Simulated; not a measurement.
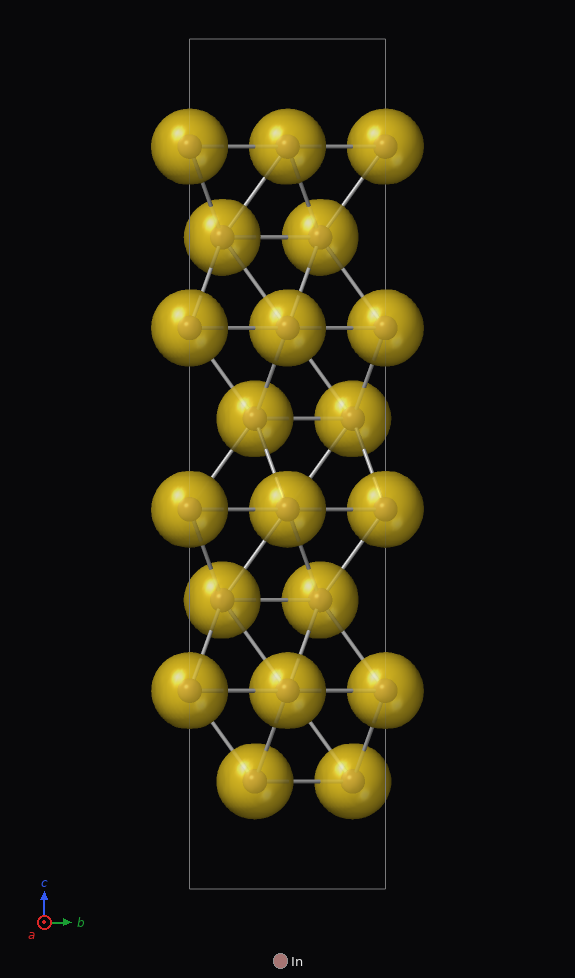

Figure. In (slab). Isosurface of the valence electron density at 0.3 e/Å³ (yellow), seen along the a axis. Sticks mark near contacts.

Theory: Kohn-Sham DFT of a periodic cell, PBE, built-in PAW earlier set.

How is the density connected at this value?

Answer. At this value the density breaks into separate islands; it holds about 85 % of the electrons treated as valence (semicore included). It bridges none of the near contacts. It is pinched off along the sampled In–In (3.33 Å) contacts. On the grid the lowest density along these lines, outside the cores, is 0.13 e/Å³ (In–In, 3.33 Å).

Timing: the PBE band structure behind this (8 atoms in its input) took 68 s of wall time on 4 threads of Arm Neoverse V2, with a peak memory of 2.7 GiB. The host was shared, and the program was a development build.
